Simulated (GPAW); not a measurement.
# Re (Rhenium) (P6_3/mmc) in GPAW: convergence with k mesh

Aim: find how far k mesh must go before the results for Re (Rhenium) settle, at PBE. This setting moves, with any that are tied to it; all else stays.

All numbers are computed with GPAW 26.7.0; they aren't measurements. Logs are shortened: lines on timing, memory, paths and dates and some standing lists are left out, and cuts for length are marked. The log counts tension as positive stress, the text compression.

## 1. Starting point

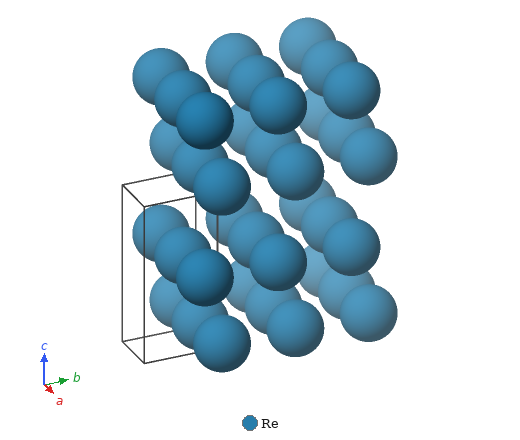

The structure, seen slightly off an axis (rhenium blue).

## 2. With k mesh 3 × 3 × 2

Contents of run.py:

```python
from ase.dft.bandgap import bandgap
from ase.io import read, write
from ase.units import GPa
from gpaw import GPAW, PW, setup_paths

setup_paths.insert(0, '.')

atoms = read('POSCAR')

calc = GPAW(mode=PW(600),
            xc='PBE',
            kpts={'size': (3, 3, 2), 'gamma': True},
            occupations={'name': 'fermi-dirac', 'width': 0.05},
            setups={'Re': 'jth'},
            nbands=-13,
            convergence={'density': 1e-05, 'energy': 1e-05},
            maxiter=100,
            txt='gpaw.txt')
atoms.calc = calc
energy = atoms.get_potential_energy()
forces = atoms.get_forces()
stress = atoms.get_stress()
calc.write('gs.gpw')
write('result.traj', atoms)
print(f'Energy: {energy:.6f} eV')
print('Forces (eV/A):')
print(forces.round(4))
print('Stress (GPa):', (stress / GPa).round(3))
print('Fermi level:', round(calc.get_fermi_level(), 4), 'eV')
print(f'Gap: {bandgap(calc)[0]:.4f} eV, direct: {bandgap(calc, direct=True)[0]:.4f} eV')
```

Contents of POSCAR:

```
Re
1.0
    2.7608000000      0.0000000000      0.0000000000
   -1.3804000000      2.3909229348      0.0000000000
    0.0000000000      0.0000000000      4.4582000000
Re
2
Direct
    0.6666666667      0.3333333333      0.7500000000
    0.3333333333      0.6666666667      0.2500000000
```

Potentials or basis: JTH PAW 2.0, PBE, pw.

Run with:

```console
> OMP_NUM_THREADS=1 python run.py
```

Wall time 5 s (1 thread of Arm Neoverse V1, shared host); peak memory 0.14 GiB.

Results:

```
Free energy            : -21.7176 eV
Pressure               : 16.1 GPa
Band gap on the k mesh : none (metal or under the smearing width)
```

## 3. With k mesh 4 × 4 × 2

Changes to run.py since step 2:

```diff
@@ -11,3 +11,3 @@
             xc='PBE',
-            kpts={'size': (3, 3, 2), 'gamma': True},
+            kpts={'size': (4, 4, 2), 'gamma': True},
             occupations={'name': 'fermi-dirac', 'width': 0.05},
```

POSCAR is that of step 2.

Potentials or basis: JTH PAW 2.0, PBE, pw.

Run with:

```console
> OMP_NUM_THREADS=1 python run.py
```

Wall time 5.9 s (1 thread of Arm Neoverse V1, shared host); peak memory 0.14 GiB.

What came out:

```
Free energy            : -22.3531 eV
Pressure               : 6.0 GPa
Band gap on the k mesh : none (metal or under the smearing width)
```

## 4. With k mesh 5 × 5 × 3

Changes to run.py since step 3:

```diff
@@ -11,3 +11,3 @@
             xc='PBE',
-            kpts={'size': (4, 4, 2), 'gamma': True},
+            kpts={'size': (5, 5, 3), 'gamma': True},
             occupations={'name': 'fermi-dirac', 'width': 0.05},
```

POSCAR is that of step 3.

Run with:

```console
> OMP_NUM_THREADS=1 python run.py
```

It took 7.4 s on 1 thread of Arm Neoverse V1, shared host; peak memory 0.14 GiB.

What came out:

```
Free energy            : -22.5402 eV
Pressure               : 4.1 GPa
Band gap on the k mesh : none (metal or under the smearing width)
```

## 5. With k mesh 6 × 6 × 3

Changes to run.py since step 4:

```diff
@@ -11,3 +11,3 @@
             xc='PBE',
-            kpts={'size': (5, 5, 3), 'gamma': True},
+            kpts={'size': (6, 6, 3), 'gamma': True},
             occupations={'name': 'fermi-dirac', 'width': 0.05},
```

POSCAR is that of step 4.

Run with:

```console
> OMP_NUM_THREADS=1 python run.py
```

Run time: 9 s. Hardware: 1 thread of Arm Neoverse V1, shared host; peak memory 0.15 GiB.

It converged, with:

| Quantity | Value |
| --- | --- |
| Free energy | -22.5324 eV |
| Pressure | 6.5 GPa |
| Band gap on the k mesh | none (metal or under the smearing width) |

## 6. With k mesh 7 × 7 × 4

Changes to run.py since step 5:

```diff
@@ -11,3 +11,3 @@
             xc='PBE',
-            kpts={'size': (6, 6, 3), 'gamma': True},
+            kpts={'size': (7, 7, 4), 'gamma': True},
             occupations={'name': 'fermi-dirac', 'width': 0.05},
```

POSCAR is that of step 5.

Potentials or basis: JTH PAW 2.0, PBE, pw.

Run with:

```console
> OMP_NUM_THREADS=1 python run.py
```

Wall time 14 s (1 thread of Arm Neoverse V1, shared host); peak memory 0.15 GiB.

It converged, with:

- Free energy: -22.4969 eV
- Pressure: 6.1 GPa
- Band gap on the k mesh: none (metal or under the smearing width)

## 7. With k mesh 8 × 8 × 5

Changes to run.py since step 6:

```diff
@@ -11,3 +11,3 @@
             xc='PBE',
-            kpts={'size': (7, 7, 4), 'gamma': True},
+            kpts={'size': (8, 8, 5), 'gamma': True},
             occupations={'name': 'fermi-dirac', 'width': 0.05},
```

POSCAR is that of step 6.

Run with:

```console
> OMP_NUM_THREADS=1 python run.py
```

Run time: 17 s. Hardware: 1 thread of Arm Neoverse V1, shared host; peak memory 0.16 GiB.

It converged, with:

```
Free energy            : -22.5064 eV
Pressure               : 6.3 GPa
Band gap on the k mesh : none (metal or under the smearing width)
```

## 8. With k mesh 10 × 10 × 6

Changes to run.py since step 7:

```diff
@@ -11,3 +11,3 @@
             xc='PBE',
-            kpts={'size': (8, 8, 5), 'gamma': True},
+            kpts={'size': (10, 10, 6), 'gamma': True},
             occupations={'name': 'fermi-dirac', 'width': 0.05},
```

POSCAR is that of step 7.

Run with:

```console
> OMP_NUM_THREADS=1 python run.py
```

Wall time 29 s (1 thread of Arm Neoverse V1, shared host); peak memory 0.17 GiB.

The run converged. Its results:

```
Free energy            : -22.4980 eV
Pressure               : 6.1 GPa
Band gap on the k mesh : none (metal or under the smearing width)
```

## 9. With k mesh 12 × 12 × 7

Changes to run.py since step 8:

```diff
@@ -11,3 +11,3 @@
             xc='PBE',
-            kpts={'size': (10, 10, 6), 'gamma': True},
+            kpts={'size': (12, 12, 7), 'gamma': True},
             occupations={'name': 'fermi-dirac', 'width': 0.05},
```

POSCAR is that of step 8.

Potentials or basis: JTH PAW 2.0, PBE, pw.

Run with:

```console
> OMP_NUM_THREADS=1 python run.py
```

Run time: 44 s. Hardware: 1 thread of Arm Neoverse V1, shared host; peak memory 0.2 GiB.

It converged, with:

- Free energy: -22.5028 eV
- Pressure: 6.4 GPa
- Band gap on the k mesh: none (metal or under the smearing width)

## 10. With k mesh 15 × 15 × 8

Changes to run.py since step 9:

```diff
@@ -11,3 +11,3 @@
             xc='PBE',
-            kpts={'size': (12, 12, 7), 'gamma': True},
+            kpts={'size': (15, 15, 8), 'gamma': True},
             occupations={'name': 'fermi-dirac', 'width': 0.05},
```

POSCAR is that of step 9.

Potentials or basis: JTH PAW 2.0, PBE, pw.

Run with:

```console
> OMP_NUM_THREADS=1 python run.py
```

gpaw.txt:

```text
__  _  _
 | _ |_)|_||  |
 |__||  | ||/\| - 26.7.0

Input parameters:
  mode=PW(ecut=600.0),
  convergence={'density': 1e-05, 'energy': 1e-05},
  kpts=MonkhorstPack(size=(15, 15, 8), gamma=True),
  maxiter=100,
  nbands=-13,
  occupations=Occupations(name='fermi-dirac', width=0.05),
  setups={'Re': 'jth'},
  xc=XC(name='PBE')

Diagonalizing LCAO Hamiltonian
Converting LCAO to pw mode

          Re

        Re

Atoms  # Å, Bohr magnetons
|   | symbol |         x |        y |        z |    initial magnetic moments |
|---|--------|-----------|----------|----------|-----------------------------|
| 0 |     Re |  1.380400 | 0.796974 | 3.343650 | ( 0.0000,  0.0000,  0.0000) |
| 1 |     Re | -0.000000 | 1.593949 | 1.114550 | ( 0.0000,  0.0000,  0.0000) |

Unit cell  # Å
| periodic |         x |        y |        z |  lengths |     angles |
|----------|-----------|----------|----------|----------|------------|
|      yes |  2.760800 | 0.000000 | 0.000000 | 2.760800 |  90.000000 |
|      yes | -1.380400 | 2.390923 | 0.000000 | 2.760800 |  90.000000 |
|      yes |  0.000000 | 0.000000 | 4.458200 | 4.458200 | 120.000000 |

Number of symmetries: 12
Symmetry operations  # r_c * U_cc + t_c -> r_c
|    | kind |            matrix            |
|----|------|------------------------------|
|  0 |  σ   |  1, 1, 0,  0,-1, 0,  0, 0, 1 |
|  1 |  S6  |  1, 1, 0, -1, 0, 0,  0, 0,-1 |
|  2 |  E   |  1, 0, 0,  0, 1, 0,  0, 0, 1 |
|  3 |  C2  |  1, 0, 0, -1,-1, 0,  0, 0,-1 |
|  4 |  C2  |  0, 1, 0,  1, 0, 0,  0, 0,-1 |
|  5 |  C3  |  0, 1, 0, -1,-1, 0,  0, 0, 1 |
|  6 |  S6  |  0,-1, 0,  1, 1, 0,  0, 0,-1 |
|  7 |  σ   |  0,-1, 0, -1, 0, 0,  0, 0, 1 |
|  8 |  σ   | -1, 0, 0,  1, 1, 0,  0, 0, 1 |
|  9 |  i   | -1, 0, 0,  0,-1, 0,  0, 0,-1 |
| 10 |  C3  | -1,-1, 0,  1, 0, 0,  0, 0, 1 |
| 11 |  C2  | -1,-1, 0,  0, 1, 0,  0, 0,-1 |

BZ-sampling:
  Number of BZ points: 1800
  Number of IBZ points: 192

  Monkhorst-Pack size: [15, 15, 8]
  Monkhorst-Pack shift: [0.0, 0.0, 0.0625]

[... 62 lines left out ...]

    Using partial waves for Re as LCAO basis

Reference energy: -908437.289508  # eV

eigensolver:
  PPCG
  Converge bands: occupied
  niter=2

density mixing:
  MSR1-Mixer
  Pratt-step length: 0.05
  Maximum mixing coefficient: 0.75
  Old densities: 10
  SVD Regularization: 0.005
  Good broyden scale: 1.0
  Trust region scale: 1.0
  Backstep threshold: 4.0
  History deletion threshold: 6.0
  Fourier metric: weight=20.0, sigma=0.015

occupation numbers:
  Fermi-Dirac:
    width: 0.0500  # eV

poisson solver:
  ecut: 4800.0  # eV

xc functional:
  name: PBE with 2 nearest neighbor stencil

convergence criteria:
- Maximum integral of absolute [dens]ity change: 1e-05 electrons / valence electron
- Maximum [total energy] change in last 3 cyles: 1e-05 eV / valence electron
- Maximum integral of absolute [eigenst]ate change: 4e-08 eV^2 / valence electron
maximum number of iterations: 100

SCF iterations
|iter     | |      energy | eigst |  dens |
|---------|-|-------------|-------|-------|
|iter:   1| |  -23.064984 | -0.12 |       |
|iter:   2| |  -22.967025 | -2.97 | -1.25 |
|iter:   3| |  -22.495184 | -1.77 | -1.29 |
|iter:   4| |  -22.496346 | -3.80 | -2.04 |
|iter:   5| |  -22.497354 | -4.57 | -2.38 |
|iter:   6| |  -22.497360 | -6.61 | -3.58 |
|iter:   7| |  -22.497362c| -7.54c| -4.04 |
|iter:   8| |  -22.497362c| -7.59c| -4.76 |
|iter:   9| |  -22.497362c| -8.23c| -5.18c|

Converged in 9 steps
Energy contributions relative to reference atoms: (reference = -908437.289508)

Energy contributions:
  Kinetic:          23.099581
  Coulomb:         -25.044489
  Zero:              0.445722
  External:          0.000000
  Xc:              -20.991965
  Entropy:          -0.012422
  Spinorbit:         0.000000
  ----------------------------
  Free energy:     -22.503573
  Extrapolated:    -22.497362

dipole moment: (-0.000308, -0.000534, -0.000995)  # |e|*Ang

Fermi level: 14.682
Eigenvalues  # (at kpt = [0.000, 0.000, 0.000])
| band index |      eig [eV] | occ [0-2] |
|------------|---------------|-----------|
|          0 |       -65.197 |     2.000 |
|        ... |               |           |
|          7 |       -26.403 |     2.000 |
|          8 |         4.828 |     2.000 |
|          9 |         8.079 |     2.000 |
|         10 |        13.135 |     2.000 |
|         11 |        13.135 |     2.000 |
|         12 |        13.136 |     2.000 |
[... 8 lines left out ...]
|         21 |        28.318 |     0.000 |
|         22 |        30.392 |     0.000 |
|        ... |               |           |
|         27 |        37.136 |     0.000 |

No gap
No difference between direct/indirect transitions

Forces  # eV/Ang
|       x |        y |        z |
|---------|----------|----------|
| 0.00000 |  0.00000 |  0.00003 |  # Re   0
| 0.00000 | -0.00000 | -0.00003 |  # Re   1

Stress tensor  # eV/Ang^3
|         x |         y |         z |
|-----------|-----------|-----------|
| -0.037343 |  0.000000 |  0.000000 |
|  0.000000 | -0.037343 |  0.000000 |
|  0.000000 |  0.000000 | -0.044750 |

# Writing to gs.gpw (mode='')
```

Wall time 73 s (1 thread of Arm Neoverse V1, shared host); peak memory 0.25 GiB.

What came out:

- Free energy: -22.5036 eV
- Pressure: 6.4 GPa
- Band gap on the k mesh: none (metal or under the smearing width)

## 11. Result

| k mesh | energy less the tightest run, at zero smearing (meV/atom) | pressure (GPa) | SCF cycles | CPU time (s) | peak memory (GiB) |
| --- | --- | --- | --- | --- | --- |
| 3 × 3 × 2 | 402.26 | 16.07 | 9 | 5 | 0.14 |
| 4 × 4 × 2 | 80.44 | 6.01 | 9 | 5.9 | 0.14 |
| 5 × 5 × 3 | -17.89 | 4.12 | 9 | 7.4 | 0.14 |
| 6 × 6 × 3 | -11.54 | 6.45 | 9 | 9 | 0.15 |
| 7 × 7 × 4 | 6.33 | 6.11 | 9 | 14 | 0.15 |
| 8 × 8 × 5 | -1.62 | 6.29 | 9 | 17 | 0.16 |
| 10 × 10 × 6 | 3.21 | 6.11 | 9 | 29 | 0.17 |
| 12 × 12 × 7 | 0.33 | 6.43 | 9 | 44 | 0.2 |
| 15 × 15 × 8 | 0.00 | 6.38 | 9 | 73 | 0.25 |

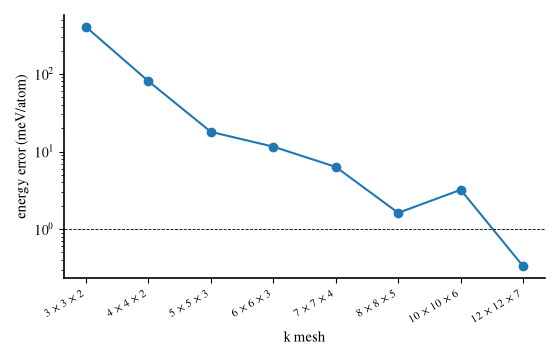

Size of the energy error against the tightest run, which is left out; errors under 0.01 meV/atom are drawn at 0.01, and the dashed line marks 1 meV/atom.

Against the tightest run, the energy stays within 1 meV/atom from 12 × 12 × 7 on; the pressure stays within 0.1 GPa from 12 × 12 × 7 on. Meshes of other sizes hit other points, so gaps and Fermi surfaces needn't settle smoothly. The tightest run that finished is the yardstick and may itself not be fully converged.

Caveats: the program truncates these outside data sets.
